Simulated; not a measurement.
Run report: Co, geometry relaxation (part 2 of 2)

The same run, continued: Co (1 atom in the cell); DFT, PBE, plane waves, PAW, spin-polarised; cutoff 420 eV, 20×20×20 k-mesh, Gaussian smearing of 0.1 eV, collinear spins. The structure derives from a Materials Project entry.

Geometry of the input (Å; fractional positions):
```
0.0000  1.7567  1.7567
1.7567  0.0000  1.7567
1.7567  1.7567  0.0000
Co 0.0000  0.0000  0.0000
```

**What the program printed, continued**
```
SCF iter   1: F=—  HF=-5126.138822 eV  |F-HF|=—  |Δ(HF+E_count)|=         —  Δρ=8.57e-4 (↑8.57e-4 ↓4.80e-4)  dr2=1.16e-4  dr2_m=5.28e-6  M=1.657 μB ∫|m|=1.805 μB  β_m=0.65  ethr=6.22e-7  ⟨swp⟩=2.6  Hψ=136076  notcnv=0
preconditioner: auto → none  [metal: Δε(μ)=0.004 eV  Ē_g=15.897 eV  σ=0.100 eV  W_gap=0.02  n_scr=0 (ndim 8)  ℏωp=33.7 eV  f_vac=0.000  D(μ)=1.22/eV (n_scr^D=14)]
SCF iter   2: F=—  HF=-5126.138826 eV  |F-HF|=—  |Δ(HF+E_count)|=   3.27e-6  Δρ=9.86e-4 (↑9.86e-4 ↓8.80e-4)  dr2=1.83e-4  dr2_m=4.12e-7  M=1.657 μB ∫|m|=1.805 μB  β_m=0.24  ethr=6.22e-7  ⟨swp⟩=2.0  Hψ=34796  notcnv=0
SCF iter   3: F=—  HF=-5126.138781 eV  |F-HF|=—  |Δ(HF+E_count)|=   4.50e-5  Δρ=3.02e-4 (↑1.84e-4 ↓3.02e-4)  dr2=9.14e-6  dr2_m=8.53e-7  M=1.657 μB ∫|m|=1.805 μB  β_m=0.65  ethr=6.22e-7  ⟨swp⟩=2.5  Hψ=31396  notcnv=0
SCF iter   4: F=—  HF=-5126.138800 eV  |F-HF|=—  |Δ(HF+E_count)|=   1.98e-5  Δρ=1.24e-4 (↑3.39e-5 ↓1.24e-4)  dr2=9.17e-7  dr2_m=5.30e-7  M=1.658 μB ∫|m|=1.806 μB  β_m=0.82  ethr=5.38e-8  ⟨swp⟩=2.2  Hψ=34751  notcnv=0
SCF iter   5: F=—  HF=-5126.138805 eV  |F-HF|=—  |Δ(HF+E_count)|=   4.72e-6  Δρ=4.13e-5 (↑1.07e-5 ↓4.13e-5)  dr2=1.43e-7  dr2_m=2.86e-8  M=1.658 μB ∫|m|=1.806 μB  β_m=0.91  ethr=5.39e-9  ⟨swp⟩=2.0  Hψ=34756  notcnv=0
SCF iter   6: F=—  HF=-5126.138805 eV  |F-HF|=—  |Δ(HF+E_count)|=   1.26e-7  Δρ=1.12e-5 (↑1.12e-5 ↓1.08e-5)  dr2=2.97e-8  dr2_m=2.41e-10  M=1.658 μB ∫|m|=1.807 μB  β_m=0.95  ethr=8.39e-10  ⟨swp⟩=2.0  Hψ=34780  notcnv=0
SCF iter   7: F=-5126.138805 eV  HF=-5126.138805 eV  |F-HF|=1.88e-8  |Δ(HF+E_count)|=   1.65e-8  Δρ=1.15e-5 (↑7.44e-6 ↓1.15e-5)  dr2=2.32e-8  dr2_m=5.42e-10  M=1.658 μB ∫|m|=1.807 μB  ethr=1.75e-10  ⟨swp⟩=2.0  Hψ=62659  notcnv=0
SCF 3 converged in 7 iterations: F = -5126.138805 eV  dr2 = 2.32e-8
relax step   3: F+E_penalty+E_count = -5126.13880519 eV  Δ(F+E_penalty+E_count) = -4.271e-5 eV  max|allowed force component| = 0.000e0 eV/Å  Δτ_max = 0.0000 Å  P = +0.002 GPa  Ω = 10.917 Å³  energy of the carried Pulay correction = -8.578e-5 eV  (7 SCF iters, dr2 threshold 1.00e-7 eV, accepted)
Initial wavefunctions: pseudopotential atomic-orbital guess (no wavefunctions were taken with the density)
iter 1 solved again at ethr=3.69e-9 eV; its pass at ethr=3.10e-3 eV (dr2=6.28e-7 eV) is discarded
SCF iter   1: F=—  HF=-5126.138894 eV  |F-HF|=—  |Δ(HF+E_count)|=         —  Δρ=3.83e-5 (↑2.56e-5 ↓3.83e-5)  dr2=1.11e-7  dr2_m=6.18e-9  M=1.658 μB ∫|m|=1.807 μB  β_m=0.65  ethr=3.69e-9  ⟨swp⟩=3.2  Hψ=173699  notcnv=0
preconditioner: auto → none  [metal: Δε(μ)=0.003 eV  Ē_g=15.893 eV  σ=0.100 eV  W_gap=0.02  n_scr=0 (ndim 8)  ℏωp=33.7 eV  f_vac=0.000  D(μ)=1.22/eV (n_scr^D=14)]
SCF iter   2: F=—  HF=-5126.138894 eV  |F-HF|=—  |Δ(HF+E_count)|=   6.80e-9  Δρ=1.16e-5 (↑1.16e-5 ↓7.93e-6)  dr2=2.32e-8  dr2_m=1.33e-9  M=1.658 μB ∫|m|=1.807 μB  β_m=0.52  ethr=6.52e-10  ⟨swp⟩=2.1  Hψ=28629  notcnv=0
SCF iter   3: F=—  HF=-5126.138894 eV  |F-HF|=—  |Δ(HF+E_count)|=   2.40e-8  Δρ=1.35e-5 (↑1.35e-5 ↓9.62e-6)  dr2=2.07e-8  dr2_m=6.09e-10  M=1.658 μB ∫|m|=1.807 μB  β_m=0.46  ethr=1.36e-10  ⟨swp⟩=2.0  Hψ=34878  notcnv=0
SCF iter   4: F=—  HF=-5126.138894 eV  |F-HF|=—  |Δ(HF+E_count)|=  7.94e-10  Δρ=3.67e-6 (↑1.21e-6 ↓3.67e-6)  dr2=1.27e-9  dr2_m=3.96e-10  M=1.658 μB ∫|m|=1.807 μB  β_m=0.73  ethr=1.22e-10  ⟨swp⟩=2.4  Hψ=33864  notcnv=0
SCF iter   5: F=—  HF=-5126.138894 eV  |F-HF|=—  |Δ(HF+E_count)|=   1.16e-8  Δρ=1.97e-6 (↑1.97e-6 ↓4.80e-7)  dr2=2.54e-10  dr2_m=7.57e-11  M=1.658 μB ∫|m|=1.807 μB  β_m=0.83  ethr=7.46e-12  ⟨swp⟩=2.0  Hψ=34948  notcnv=0
SCF iter   6: F=—  HF=-5126.138894 eV  |F-HF|=—  |Δ(HF+E_count)|=  7.64e-11  Δρ=5.37e-7 (↑5.37e-7 ↓1.43e-7)  dr2=1.96e-11  dr2_m=5.92e-12  M=1.658 μB ∫|m|=1.807 μB  β_m=0.92  ethr=1.49e-12  ⟨swp⟩=1.2  Hψ=22704  notcnv=0
SCF iter   7: F=-5126.138894 eV  HF=-5126.138894 eV  |F-HF|=9.09e-13  |Δ(HF+E_count)|=  5.46e-12  Δρ=7.19e-8 (↑7.19e-8 ↓7.08e-8)  dr2=1.26e-12  dr2_m=1.10e-14  M=1.658 μB ∫|m|=1.807 μB  ethr=1.00e-12  ⟨swp⟩=3.9  Hψ=79294  notcnv=0
SCF 4 converged in 7 iterations: F = -5126.138894 eV  dr2 = 1.26e-12
relax step   4: F+E_penalty+E_count = -5126.13889372 eV  Δ(F+E_penalty+E_count) = -8.852e-5 eV  max|allowed force component| = 0.000e0 eV/Å  Δτ_max = 0.0000 Å  P = +0.013 GPa  Ω = 10.917 Å³  stress off target by 3.57e-2 GPa  SCF on the basis re-selected at this cell (its energy is not comparable with the rows above)  (7 SCF iters)
```

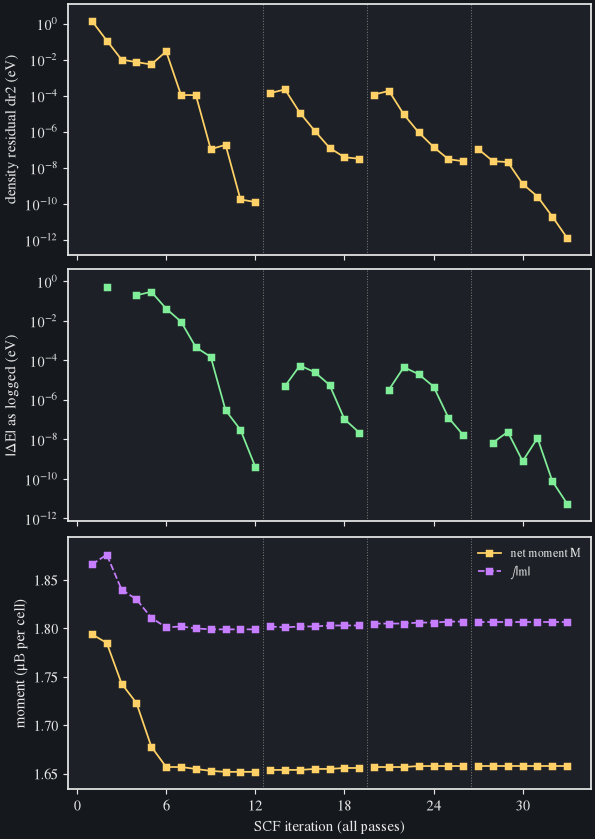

Figure 1. Convergence of the self-consistent field: density residual dr2, size of the energy change and magnetic moment against the SCF iteration. The dotted lines part the SCF passes of the relaxation: geometry steps, rejected trials and re-solves on a re-selected basis. The passes take 12, 7, 7 and 7 iterations. The net moment goes from 1.8 to 1.7 μB per cell.

```
basis re-selected at this cell: Δ(F+E_penalty+E_count) = -8.852e-5 eV, ΔP = +0.012 GPa vs the last step (what re-selecting the basis moved, of the pressure what is left beyond the Pulay correction that the steps carried, after the strain that the cell walked since its last selection, with what the two solves' SCF thresholds leave and, on support functions, any second-order correction that the steps lacked; it is no measure of the basis error at this ecutwfc). This SCF's stress stands 3.57e-2 GPa from its target on what of the cell is left free (relax.cell.stress_tol is 5.00e-2 GPa) and its largest allowed force component is 0.00e0 eV/Å (relax.f_tol is 5.00e-3 eV/Å): within both
SCF converged after 7 iterations
Magnetization: 1.6584 μB (9.3292 up, 7.6708 down)
Absolute magnetization: 1.8071 μB (∫|ρ↑−ρ↓|, with the PAW one-centre terms)
Spin contamination: 0.0263 ħ² per cell (⟨S²⟩ above its minimum at these occupations)
Per-site moments (μB) at R_I (Å): [(1.7266245168688048, 1.0266952098485227)]
Free energy (F): -5126.138894 eV
Harris-Foulkes:  -5126.138894 eV  (|F-HF|=9.09e-13)
Internal energy: -5126.132818 eV  (E = F + TS)
E sigma→0 (E₀):  -5126.135856 eV
Entropy (-TS):   -0.006076 eV (-6.076 meV/atom)
Fermi energy:    18.672213 eV
--- Per-component energies (eV) ---
  E_band       = -246.227037
  E_kinetic    = 453.390552
  E_local      = -2840.771097  (includes V_loc(G=0)·N_el)
  E_nonlocal   = 454.135259
  E_hartree    = 1190.268578
  E_xc         = -158.950907
  E_vxc        = -205.111455  (∫ρ·V_xc dr)
  E_paw        = -1515.108977  (= ΣΔE_a)
  E_vpaw       = -488.407637  (= ΣTr[D̂ρ^β])
  E_aug_tail   = 0.000108  (compensation charges beyond the density's cutoff)
  E_ewald      = -2709.096334
  E_smearing   = -0.006076  (= −TS)
  E_closure    = -0.000000  (closes the sum)
  Σ components = -5126.138894   (vs F -5126.138894, Δ=0.00e0)
--- Forces (eV/Å), atoms counted from 1 ---
  atom   1  Co    -0.00000000     0.00000000     0.00000000
  max |Σ_I F_I| component: 4.11e-32 eV/Å
--- Stress (GPa, compression-positive) ---
        0.013261       0.011225       0.011225
        0.011225       0.013261       0.011225
        0.011225       0.011225       0.013261
  P = ⅓ Tr σ = 0.0133 GPa (0.133 kbar)
--- Band table (eV; the first three rows and the last of 1540) ---
  k-point 0 ↑: bands = ["-77.5312", "-40.6080", "-40.6025", "-40.6025", "9.5792", "15.9126", "15.9348", "15.9348", "16.9602", "16.9602", "41.3544", "45.1374", "45.5686", "45.5686"]
  k-point 1 ↑: bands = ["-77.5296", "-40.6158", "-40.6072", "-40.6032", "9.7113", "15.8768", "15.9642", "15.9682", "16.9294", "16.9637", "41.0610", "43.8847", "44.8317", "45.7456"]
  k-point 2 ↑: bands = ["-77.5254", "-40.6395", "-40.6124", "-40.6061", "10.0364", "15.7932", "16.0338", "16.0360", "16.8888", "16.9595", "39.7977", "42.5639", "44.3834", "45.5513"]
  k-point 769 ↓: bands = ["-75.3735", "-38.8758", "-38.5940", "-38.5892", "14.3799", "17.4368", "17.5604", "18.0115", "19.8035", "20.1258", "25.7135", "39.4051", "42.4900", "42.8386"]
--- Relaxed structure (3 steps of the walk, 3 accepted, 1 SCFs on fresh bases) ---
  F+E_penalty+E_count = -5126.13889372 eV   max|allowed force component| = 0.000e0 eV/Å   (the final SCF, on the basis selected at the relaxed cell)
  cell:  # Å, volume = 10.9170 Å³
    - [0.0015311321036206775, 1.7614902717294043, 1.7614902717294043]
    - [1.7614902717294043, 0.0015311321036206769, 1.7614902717294043]
    - [1.7614902717294043, 1.7614902717294043, 0.0015311321036206773]
  atoms:
    - { symbol: Co, position: [0.0, 0.0, 0.0] }
```

**Trajectory as extended XYZ (Å, eV, eV/Å), 4 frames, from step=1 to step=4**
```
1
Lattice="0.0000 1.7567 1.7567 1.7567 0.0000 1.7567 1.7567 1.7567 0.0000" Properties=species:S:1:pos:R:3:forces:R:3 step=1 energy=-5126.13853 pressure_GPa=1.49
Co    0.0000    0.0000    0.0000    0.0000   0.0000   0.0000
1
Lattice="0.0006 1.7591 1.7591 1.7591 0.0006 1.7591 1.7591 1.7591 0.0006" Properties=species:S:1:pos:R:3:forces:R:3 step=2 energy=-5126.13876 pressure_GPa=0.71
Co    0.0000    0.0000    0.0000    0.0000   0.0000   0.0000
1
Lattice="0.0015 1.7615 1.7615 1.7615 0.0015 1.7615 1.7615 1.7615 0.0015" Properties=species:S:1:pos:R:3:forces:R:3 step=3 energy=-5126.13880 pressure_GPa=0.00
Co    0.0000    0.0000    0.0000    0.0000   0.0000   0.0000
1
Lattice="0.0015 1.7615 1.7615 1.7615 0.0015 1.7615 1.7615 1.7615 0.0015" Properties=species:S:1:pos:R:3:forces:R:3 step=4 energy=-5126.13889 pressure_GPa=0.01
Co    0.0000    0.0000    0.0000    0.0000   0.0000   0.0000
```

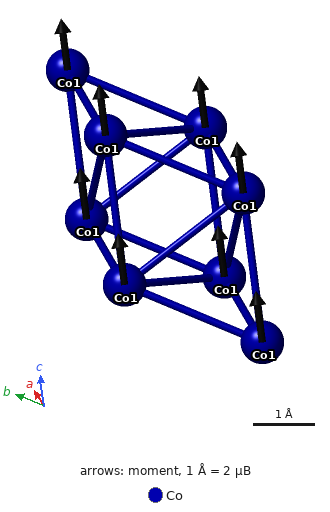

Figure 2. Magnetic moments of the sites as black arrows (ball-and-stick view of the reduced cell, seen at an oblique angle; atoms are numbered from 1 in the order of the input); small moments hardly show. The run is collinear, so the axis drawn is arbitrary. Site moments: Co1 (1.73 μB). They are counted near the atoms and needn't add up to the moment of the cell.

**Key numbers**

| quantity | value |
| --- | --- |
| outcome | converged |
| space group (tolerance 0.01 Å) | Fm-3m (225) |
| electrons treated | 17 |
| free energy | −5126.1389 eV |
| Fermi energy | 18.672 eV |
| gap on the k-point mesh | none (metallic) |
| net moment of the cell | 1.66 μB |
| integrated absolute moment | 1.81 μB |
| pressure | 0.01 GPa |
| final volume | 10.92 Å³ |
| largest force (length of the vector) at the end | under 0.001 eV/Å |
| final cell | a = 2.491 Å, b = 2.491 Å, c = 2.491 Å, α = 59.94°, β = 59.94°, γ = 59.94° |
| hardware | 1 thread of Arm Neoverse V2, 112 GiB of memory available, shared host |
| wall time | 76 s |
| peak memory | 0.51 GiB |

**Remarks**

Settings noted for this run: kpoints.mp_grid.shift set to [0.5, 0.5, 0.5]. Warnings of the run: the k-point mesh lowers the symmetry that the run can use.
